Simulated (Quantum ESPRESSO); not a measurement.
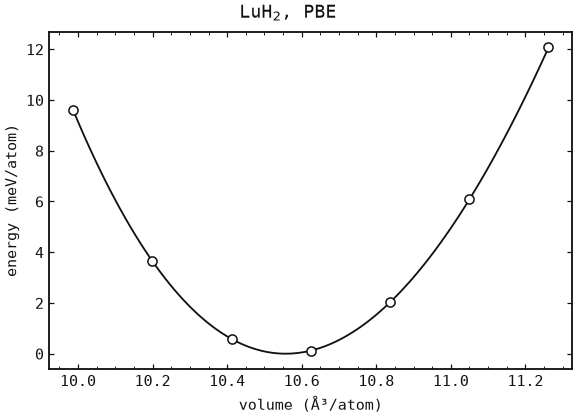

The figure shows the energy against volume for LuH₂, space group Fm-3m (No. 225).

Structure:
```xyz
3
Lattice="0.0000 2.5165 2.5165 2.5165 0.0000 2.5165 2.5165 2.5165 0.0000" Properties=species:S:1:pos:R:3 pbc="T T T"
Lu    0.0000    0.0000    0.0000
H     3.7748    3.7748    3.7748
H     1.2583    1.2583    1.2583
```

How it was computed, with Quantum ESPRESSO 7.5: plane-wave DFT, no spin polarisation; energies at scaled volumes of the given cell, shape and fractions fixed, counted from the fit's minimum, third-order Birch-Murnaghan fit. Level: PBE.

- k mesh: 9×9×9
- occupations: Fermi–Dirac
- smearing width: 0.05 eV
- potentials: SSSP 1.3 efficiency PBE
- wave cutoff: 816.3 eV
- density cutoff: 6531 eV

This calculation gives: equilibrium volume 10.56 Å³/atom and bulk modulus 91.3 GPa.

Now Lu is replaced by Mg on all its sites, which gives MgH₂ in the same structure. The second calculation uses k mesh 10×10×10. Predict the effect.

The equilibrium volume falls from 10.56 to 8.94 Å³/atom (−15 %) and the bulk modulus falls from 91.3 to 60.3 GPa (−34 %).

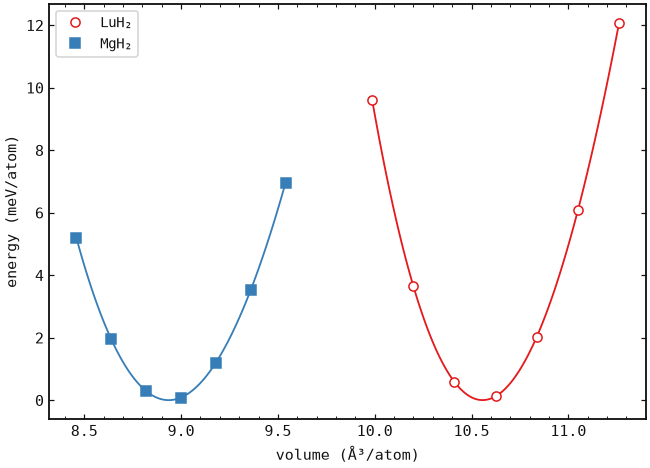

The two results together.

V0 and the bulk modulus come from third-order Birch–Murnaghan fits.

Wall times with 3 atoms in the input: PBE single point (5 runs), 5.7 to 5.9 s each; PBE equation of state (2 runs), 41 s to 6.3 min each. They ran on one thread of Arm Neoverse V1. Launch command: `OMP_NUM_THREADS=1 pw.x -in pw.in > pw.out`. The times give a sense of scale, and aren't a controlled comparison. The hosts were shared with other jobs, which can slow a run.
